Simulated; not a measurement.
Take the following structure.

```cif
data_structure
_symmetry_space_group_name_H-M 'P 1'
_symmetry_Int_Tables_number 1
_cell_length_a 5.0971
_cell_length_b 5.0971
_cell_length_c 14.0836
_cell_angle_alpha 90.000
_cell_angle_beta 90.000
_cell_angle_gamma 120.000
_cell_volume 316.88
loop_
_atom_site_label
_atom_site_type_symbol
_atom_site_fract_x
_atom_site_fract_y
_atom_site_fract_z
_atom_site_occupancy
Ti1 Ti 0.66152 0.66104 0.75472 1
Ti2 Ti 0.66179 0.66171 0.42052 1
Ti3 Ti 0.66718 0.99454 0.91245 1
Ti4 Ti 0.66718 0.67264 0.08755 1
Ti5 Ti 0.33829 0.33821 0.57948 1
Ti6 Ti 0.66179 0.00008 0.57948 1
Ti7 Ti 0.33829 0.00008 0.42052 1
Ti8 Ti 0.99952 0.66104 0.24528 1
Ti9 Ti 0.00546 0.67264 0.91245 1
Ti10 Ti 0.99952 0.33848 0.75472 1
Ti11 Ti 0.33896 0.00048 0.75472 1
Ti12 Ti 0.00546 0.33282 0.08755 1
Ti13 Ti 0.66152 0.00048 0.24528 1
Ti14 Ti 0.99992 0.33821 0.42052 1
Ti15 Ti 0.99992 0.66171 0.57948 1
Ti16 Ti 0.33896 0.33848 0.24528 1
Ti17 Ti 0.32736 0.99454 0.08755 1
Ti18 Ti 0.32736 0.33282 0.91245 1
O1 O 0.33333 0.66667 0.66689 1
O2 O 0.66667 0.33333 0.33298 1
O3 O 0.66667 0.33333 0.66702 1
O4 O 0.33333 0.66667 0.33311 1
O5 O 0.00000 0.00000 0.00000 1
O6 O 0.33333 0.66667 0.00000 1
```

Summarise the structure in words.

Answer. The stoichiometry is Ti3O. It takes space group P312 (No. 149) on a primitive hexagonal lattice. Counting shared atoms by their share gives 18 Ti, 6 O, or 24 atoms. The coordination, counted out to bonding distance, is Ti 14 and O 6.

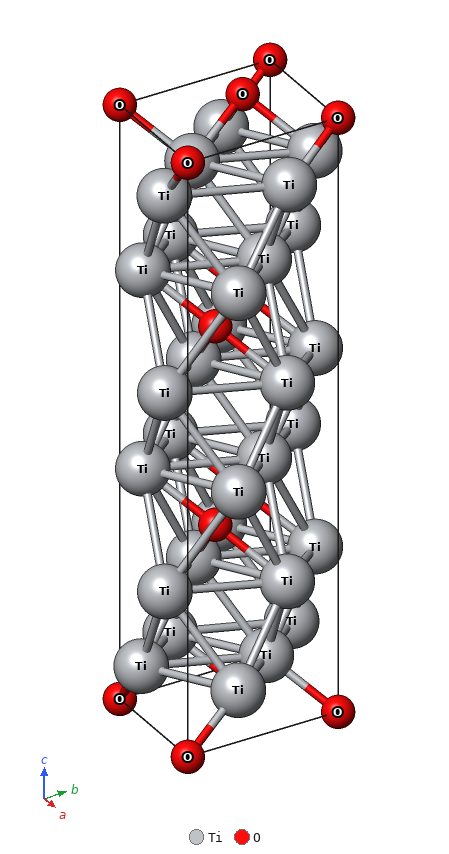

The crystal in a ball-and-stick representation, seen slightly off an axis. The parallelepiped is the conventional unit cell. Colours: titanium light grey, oxygen red.

The cell started as a structure listed in the Materials Project. Earlier steps of the study, as a rule a relaxation of our own, may have changed the cell and positions, so they can lie some per cent off the listed ones. It was set up as input for a calculation with the program.

Cost: the PBEsol single point behind this (24 atoms in its input) was stopped at its time limit after 17 min of wall time on 4 threads of Arm Neoverse V1, with a peak memory of 6.9 GiB. The command was `dft run input.yaml --threads 4 --pin off --max-ram 10240MiB --backend cpu --events-out ev --progress --plain --runs-dir out`. The host was shared, and the program was a development build.
